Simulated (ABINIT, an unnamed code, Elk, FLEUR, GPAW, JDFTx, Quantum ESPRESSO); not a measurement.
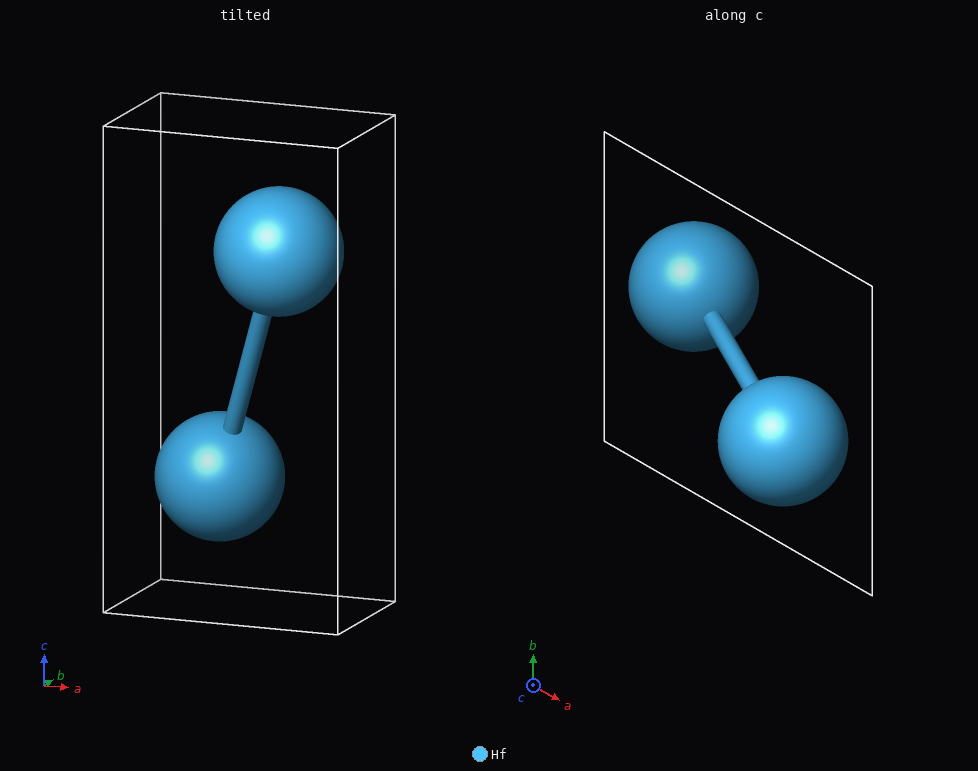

Hf, hexagonal close-packed (Mg type), space group P6₃/mmc (No. 194), a = 3.197 Å, b = 3.197 Å, c = 5.058 Å, α = 90.00°, β = 90.00°, γ = 120.00° (22.38 Å³/atom). A ball-and-stick rendering, viewed slightly off an axis and along the c axis. The frame is the conventional unit cell; atoms at its boundary are shown with their periodic copies. The cell is a structure as deposited in the Crystallography Open Database.

The cell was scaled uniformly, at fixed shape and fractional positions, in eight programs or potential sets. Alike in all runs: functional PBE; k mesh 10 × 10 × 5 on the run's cell of 2 atoms; occupations fermi-dirac, width 0.05 eV; no spin polarisation; no spin-orbit coupling.

Energies from Elk (all-electron):

| volume (Å³/atom) | E − E(lowest point) (meV/atom) |
| --- | --- |
| 21.037 | 34.79 |
| 21.485 | 16.16 |
| 21.933 | 4.76 |
| 22.380 | 0.00 |
| 22.828 | 1.35 |
| 23.276 | 8.25 |
| 23.723 | 20.22 |

Q: Fit a third-order Birch-Murnaghan equation of state to these points.

A: V0 = 22.50 Å³/atom, B0 = 107 GPa and B0′ = 3.4. V0 lies 0.5 % above the volume of the cell as given.

The same fit in all programs:

| program | V0 (Å³/atom) | B0 (GPa) | B0′ |
| --- | --- | --- | --- |
| Elk (all-electron) | 22.50 | 107 | 3.4 |
| GPAW (PAW data 1.2.1) | 22.57 | 108 | 3.6 |
| Quantum ESPRESSO (SSSP 1.3 efficiency) | 22.52 | 108 | 3.6 |
| unnamed code (unnamed-code PAW soft_1) | 22.50 | 107 | 3.5 |
| FLEUR (all-electron) | 22.50 | 107 | 3.7 |
| JDFTx (PseudoDojo 0.5 standard) | ? | ? | ? |
| ABINIT (JTH PAW PBE v2.0) | 22.49 | 107 | 3.8 |
| unnamed-code LAPW (all-electron) | 22.51 | 107 | 3.5 |

Q: Estimate the row of JDFTx (PseudoDojo 0.5 standard).

A: V0 = 22.52 Å³/atom, B0 = 108 GPa and B0′ = 3.6. The other rows span 22.49 to 22.57 Å³/atom and 107 to 108 GPa.

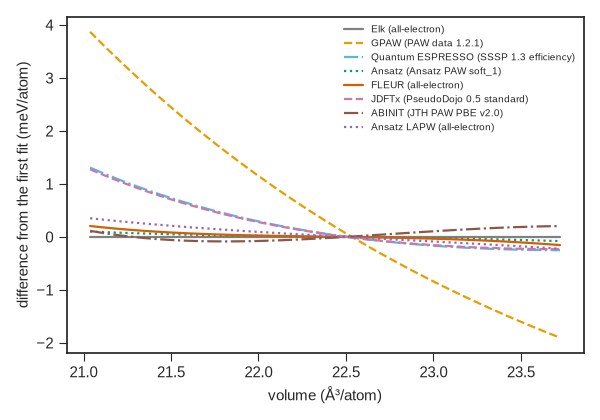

Each fitted curve, counted from its own minimum, less that of Elk (all-electron). With one functional throughout, the spread comes from potentials, basis sets and numerical settings; B0′ is uncertain by a few tenths over so narrow a range.

Caveat: the cell was scaled at fixed shape and fractional positions, which overstates the stiffness of a crystal with free parameters, most of all of layers and chains; spin-orbit coupling is left out, which matters for Hf, if less for volumes and forces than for levels.

Wall-clock times with 2 atoms in the input, where recorded: PBE equation of state in the unnamed code (2 runs), 22 s to 2.4 min each on one thread. Each time covers all that its run computed. The hosts were shared, so the times are rough. The unnamed code was a development build. The version of Quantum ESPRESSO was 7.5.
